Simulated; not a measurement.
**Run report: Al2Cu, geometry relaxation (part 1 of 2)**

- system: Al2Cu (I4/mmm, 3 atoms in the cell)
- method: DFT r2SCAN, scalar-relativistic, plane waves, PAW, no spin polarisation

The structure derives from a Materials Project entry. Figures and captions count atoms from 1; the log counts them from 0 in places.

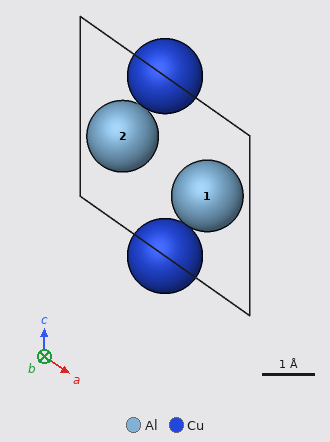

Fig. 1: The input geometry (spheres-only view of the cell of the calculation, along the b axis; atoms are numbered from 1 in the order of the input). An atom can appear more than once, as a periodic image.

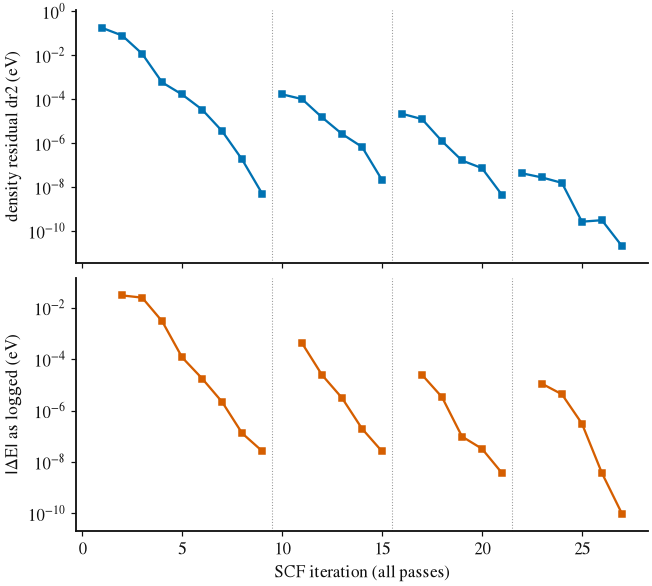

Fig. 2: Convergence of the self-consistent field: density residual dr2 and size of the energy change against the SCF iteration. The dotted lines part the SCF passes of the relaxation: geometry steps, rejected trials and re-solves on a re-selected basis. The passes take 9, 6, 6 and 6 iterations.

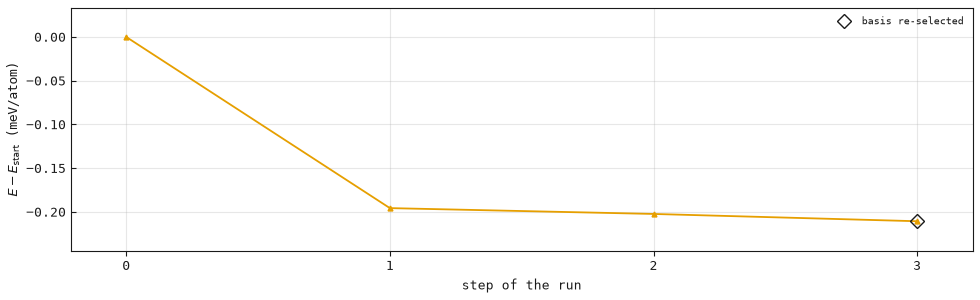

Fig. 3: Progress of the relaxation, step by step (the first geometry is step 0 here and step 1 in the log).

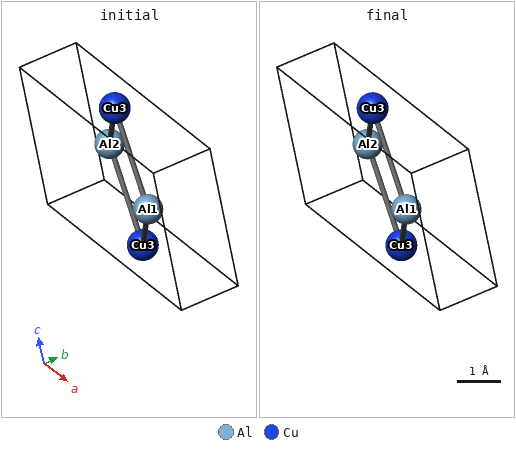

Fig. 4: Before (left) and after (right) the relaxation, at one scale (ball-and-stick view of the cell of the calculation, seen slightly off an axis). No atom moves by more than 0.005 Å relative to the cell. The volume changes by +0.3 %, with a = b = c 4.046 → 4.055 Å (+0.2 %), α 119.8° → 120.0°, β 119.8° → 120.0°, γ 90.4° → 90.0°. The space group (tolerance 0.01 Å) goes from I4/mmm (No. 139) to Fm-3m (No. 225). After 2 geometry steps the energy has fallen by 0.2 meV per atom. All forces vanish by symmetry, so only the cell relaxes. Pressure: 0.29 GPa at the start and 0.00 GPa at the end. A last SCF at the same geometry on a re-selected plane-wave basis shifts the energy by next to nothing (0.0 meV per atom). (Atoms are counted from 1 in the order of the input.)

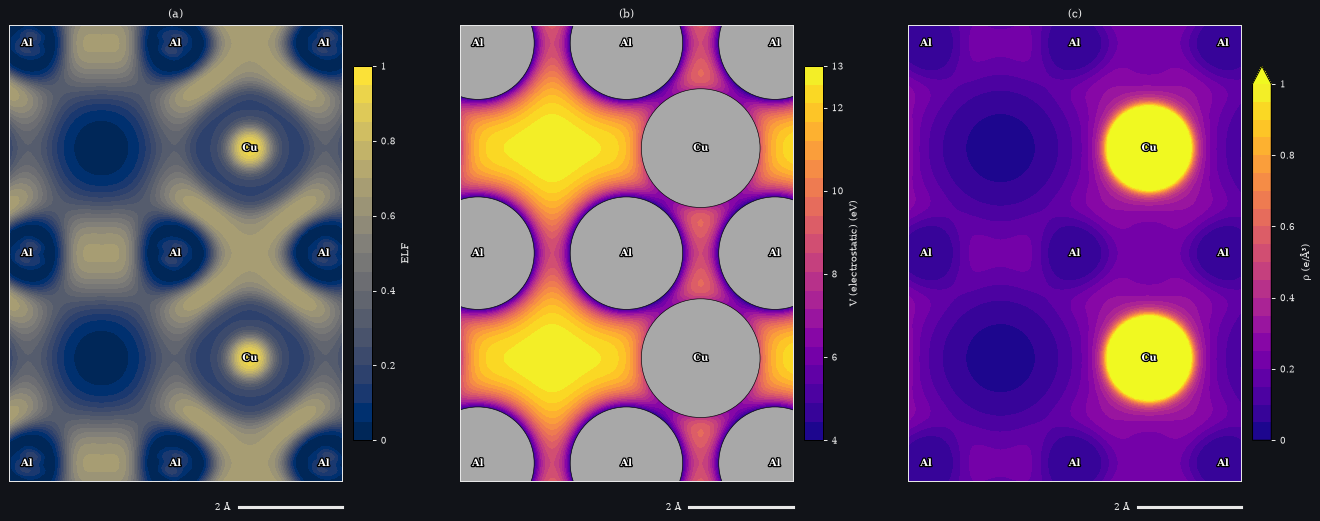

Fig. 5: (a) ELF; (b) electrostatic potential (local pseudopotential plus Hartree) felt by an electron; (c) valence pseudo-density on the (11̄0) plane of the conventional cell. Grey discs, where drawn, cover atomic cores. Atoms in the plane: Al and Cu. Al–Cu (2.48 Å): ρ at the midpoint is about 0.32 e/Å³; the ELF peaks at about 0.70 between the atoms. Away from the nuclei the density in this plane falls to 0.03 e/Å³ at its lowest. The strong features right at Cu lie inside the PAW spheres (semicore, d or f shells) and say nothing about bonding. Outside the cores the potential energy rises away from the atoms and is highest about 2.5 Å from the nearest atoms; outside the discs it spans about 9 eV, and its zero is arbitrary. The plotted fields are those of the smooth pseudo-waves, so they aren't physical inside the PAW spheres.

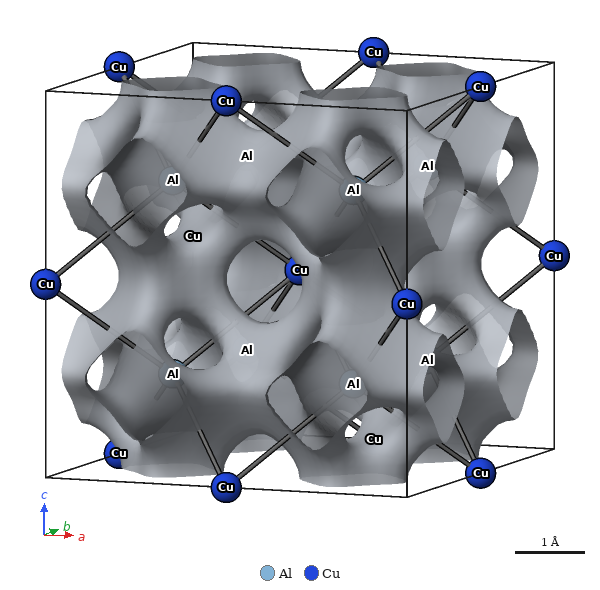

Fig. 6: Isosurface of the electron localisation function at 0.5 (grey), seen slightly off an axis. Only the valence region is drawn (cores and ρ < 0.01 e/Å³ removed). Sticks mark near contacts. The outline is the cell set on symmetry axes. Values along some short contacts: Al–Cu (2.48 Å): the ELF peaks at about 0.70 between the atoms.

These pictures come from the run below.

### Input file
```yaml
crystal:
  lattice:
    - [-2.0303375, 2.0303375, 2.851094]
    - [2.0303375, -2.0303375, 2.851094]
    - [2.0303375, 2.0303375, -2.851094]
  atoms:
    - { symbol: Al, position: [0.75, 0.25, 0.5] }
    - { symbol: Al, position: [0.25, 0.75, 0.5] }
    - { symbol: Cu, position: [0.5, 0.5, 0.0] }
basis:
  ecutwfc: 500
kpoints:
  mp_grid: { grid: [14, 14, 14] }
hamiltonian:
  xc: r2scan
scf:
  occupations: { method: gaussian, width: 0.1 }
output:
  forces: true
  stress: true
  eigenvalues: true
  write_density: true
  write_potential: true
  elf: true
  volumetric_format: npy
relax:
  adjacent_minimum: "off"
  f_tol: 0.005
  max_steps: 80
  cell: { stress_tol: 0.05 }
```

Command:
```bash
dft run input.yaml --threads 2 --pin off --max-ram 5120MiB --backend cpu --events-out ev --progress --plain --runs-dir out
```

### Output
```
Engine: dft, x86_64-unknown-linux-gnu
Pseudopotentials: kind: paw
Pseudopotential: Al, paw, valence charge 3, recommended cutoff 500 eV (meta_gga), Al.paw
Pseudopotential: Cu, paw, valence charge 19, recommended cutoff 500 eV (meta_gga), Cu.paw
Functional definition: r2SCAN
  parameter k0 = 0.174
  parameter k1 = 0.065
  parameter a1 = 4.9479
  exchange = r2scan_x(k0 = k0, k1 = k1, a1 = a1)
  correlation = r2scan_c
Crystal: 3 atoms, lattice volume = 47.012 Å³
Basis set: ecut = 500 eV, 1243 PW (Γ), exchange–correlation on 120×120×120 points (64 copies of the dense FFT grid, shifted against one another)
Bands: 17, of which v1, the nominal top of the filled ones, is band 13 counted from 1 (12 counted from 0)
Symmetry: 16 space group operations
Space group: I4/mmm (ITA 139), of the structure as read, at distance tolerance 3.6e-5 Å
k-points: 244 of 2744
Non-local potential: Al, projectors of the file, l = 0: 2, l = 1: 2, l = 2: 1
Non-local potential: Cu, projectors of the file, l = 0: 3, l = 1: 2, l = 2: 3, l = 3: 1
PAW form: soft (Blöchl's): semilocal exchange-correlation on the pseudo side does not see the compensation charge
PAW frozen core: Al, regenerated for the run's functional (the file was generated under x = pbe(κ = 0.804, μ = 0.2195149727645171), c = pbe(β = 0.06672455060314922))
PAW frozen core: Cu, regenerated for the run's functional (the file was generated under x = pbe(κ = 0.804, μ = 0.2195149727645171), c = pbe(β = 0.06672455060314922))
PAW one-centre angular grid: Al, 302 points (default); XC on 160 Gauss nodes
PAW one-centre angular grid: Cu, 590 points (default); XC on 160 Gauss nodes
Initial density: superposition of atomic densities (neutral atoms: chi_scale 0, normalization atom), corrected by the library's trained network
Initial wavefunctions: pseudopotential atomic-orbital guess
Functional: x = r2scan, c = r2scan; τ floored in thin density (d = 2e-4 eV/Å³)
SCF iter   1: F=—  HF=-7712.690882 eV  |F-HF|=—  |Δ(HF+E_count)|=         —  Δρ=2.29e-2  dr2=1.77e-1  dr2_τ=1.14e-2  ethr=1.77e-3  ⟨swp⟩=5.2  Hψ=21157  notcnv=0
preconditioner: auto → Kerker (q_TF=auto, 2.456 Å⁻¹)  [metal: Δε(μ)=0.007 eV  Ē_g=9.156 eV  σ=0.100 eV  W_gap=0.04  n_scr=14 (ndim 8)  ℏωp=22.3 eV  f_vac=0.001  D(μ)=0.93/eV (n_scr^D=0)]
SCF iter   2: F=—  HF=-7712.720950 eV  |F-HF|=—  |Δ(HF+E_count)|=   3.01e-2  Δρ=1.84e-2  dr2=7.97e-2  dr2_τ=8.81e-4  ethr=7.07e-4  ⟨swp⟩=2.0  Hψ=8871  notcnv=0  defer=76
SCF iter   3: F=—  HF=-7712.696272 eV  |F-HF|=—  |Δ(HF+E_count)|=   2.47e-2  Δρ=4.40e-3  dr2=1.18e-2  dr2_τ=2.84e-5  ethr=3.19e-4  ⟨swp⟩=2.0  Hψ=6886  notcnv=0  defer=76
SCF iter   4: F=—  HF=-7712.693296 eV  |F-HF|=—  |Δ(HF+E_count)|=   2.98e-3  Δρ=1.40e-3  dr2=5.85e-4  dr2_τ=8.38e-6  ethr=4.71e-5  ⟨swp⟩=1.0  Hψ=6101  notcnv=0  defer=75
SCF iter   5: F=—  HF=-7712.693413 eV  |F-HF|=—  |Δ(HF+E_count)|=   1.17e-4  Δρ=5.51e-4  dr2=1.65e-4  dr2_τ=8.32e-7  ethr=2.34e-6  ⟨swp⟩=2.0  Hψ=5467  notcnv=0  defer=75
SCF iter   6: F=—  HF=-7712.693395 eV  |F-HF|=—  |Δ(HF+E_count)|=   1.77e-5  Δρ=2.43e-4  dr2=3.40e-5  dr2_τ=1.03e-7  ethr=6.58e-7  ⟨swp⟩=2.0  Hψ=6156  notcnv=0  defer=75
SCF iter   7: F=—  HF=-7712.693393 eV  |F-HF|=—  |Δ(HF+E_count)|=   2.17e-6  Δρ=7.66e-5  dr2=3.57e-6  dr2_τ=1.00e-8  ethr=1.36e-7  ⟨swp⟩=1.0  Hψ=4126  notcnv=0  defer=75
SCF iter   8: F=—  HF=-7712.693393 eV  |F-HF|=—  |Δ(HF+E_count)|=   1.32e-7  Δρ=1.52e-5  dr2=1.82e-7  dr2_τ=7.15e-10  ethr=1.43e-8  ⟨swp⟩=2.0  Hψ=5866  notcnv=0  defer=75
SCF iter   9: F=-7712.693393 eV  HF=-7712.693393 eV  |F-HF|=2.37e-9  |Δ(HF+E_count)|=   2.68e-8  Δρ=2.88e-6  dr2=5.14e-9  dr2_τ=4.21e-11  ethr=4.00e-10  ⟨swp⟩=8.6  Hψ=22815  notcnv=0
SCF 1 converged in 9 iterations: F = -7712.693393 eV  dr2 = 5.14e-9
  greatest PAW one-centre occupation: 1.000 electrons in one spin orbital (limit 2), on the Cu atom at site 2 (counted from 0), in its partial waves of l = 0
relax step   1: F+E_penalty+E_count = -7712.69339262 eV  Δ(F+E_penalty+E_count) = +0.000e0 eV  max|allowed force component| = 5.782e-18 eV/Å  Δτ_max = 0.0000 Å  P = +0.291 GPa  Ω = 47.012 Å³  (9 SCF iters, dr2 threshold 1.00e-7 eV, accepted)
Crystal: 3 atoms, lattice volume = 47.102 Å³
Initial density: handed on by an earlier stage of this run
Initial wavefunctions: those handed on with the density
iter 1 solved again at ethr=7.78e-7 eV; its pass at ethr=3.10e-3 eV (dr2=1.94e-4 eV) is discarded
```
